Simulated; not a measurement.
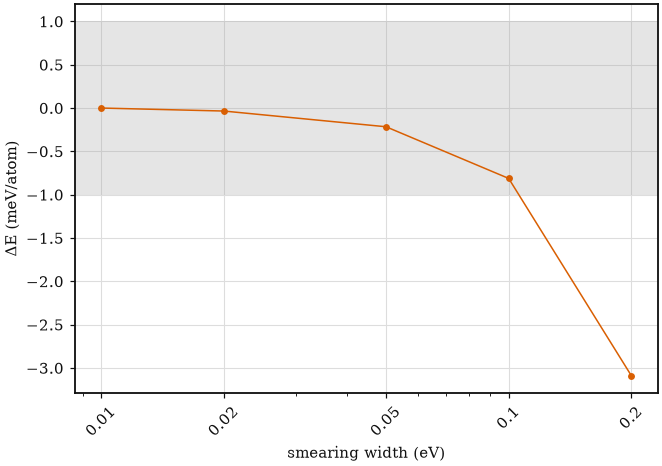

Convergence test: the smearing width is varied and all else is held.
- system: Cu3Sn (Pmmn, 8 atoms in the cell)
- method: unnamed code, DFT PBE, scalar-relativistic, plane waves, PAW; cutoff 420 eV, 8×8×8 k-mesh, Gaussian smearing
ΔE is the free energy less its value at the smallest setting, 0.01 eV.
Dashed lines or grey bands mark the tolerance: 1 meV/atom.
The atoms sit off their equilibrium sites.

> What is enough for the free energy to 1 meV/atom?

The free energy is within 1 meV/atom of the smallest setting's value from 0.1 eV down. It is off by −3.1 meV/atom at 0.2 eV. The free energy falls with the width because it holds the −TS term of the fractional occupations.

Cost: 5 timed runs behind this (PBE single point) needed 87 s to 1.7 min of wall time each (median 1.7 min), on 2 threads of Arm Neoverse N1 or Intel Xeon at 2.5 GHz (Skylake/Cascade Lake). Shared hosts; development build.
